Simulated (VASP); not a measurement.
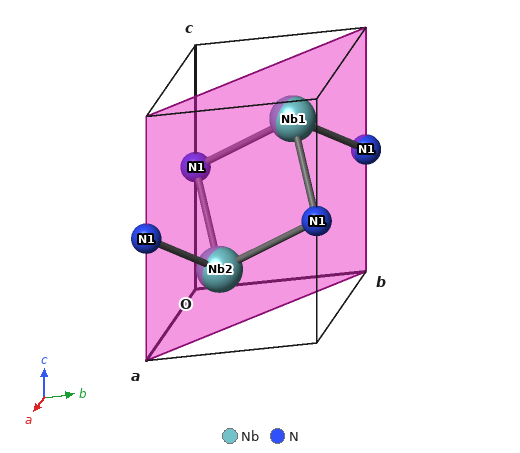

The shaded plane is a symmetry element of the crystal. Crystal: Nb₂N, a cell listed in the Materials Project, as set up for an electronic-structure calculation. All values are computed from the atomic coordinates in the standard setting (tolerance 0.002 Å).

a = 3.157 Å, b = 3.157 Å, c = 4.857 Å, α = 90.00°, β = 90.00°, γ = 120.00°.

```json
{"atom": "Nb1", "x": "0.3333", "y": "0.6667", "z": "0.7476"}
{"atom": "Nb2", "x": "0.6667", "y": "0.3333", "z": "0.2524"}
{"atom": "N1", "x": "0.0000", "y": "0.0000", "z": "0.5000"}
```

**Is it a mirror or a glide plane, and what is the operation?**

It is a mirror plane, parallel to (1 1 0), through (1/2, 1/2, 1/2): x, y, z → −y+1, −x+1, z.

**Onto which atom does it carry each atom (up to whole multiples of a, b and c)?**

Nb1 → Nb1, Nb2 → Nb2, N1 → N1.

**What is the crystal's space group?**

No. 164, P-3m1.

The PBE single point behind this (3 atoms in its input) took 37 s on one MPI rank of Intel Xeon 6975P-C (Granite Rapids). The command was `mpirun -np 1 vasp_std > vasp.out`. The host was shared, so the time is rough.
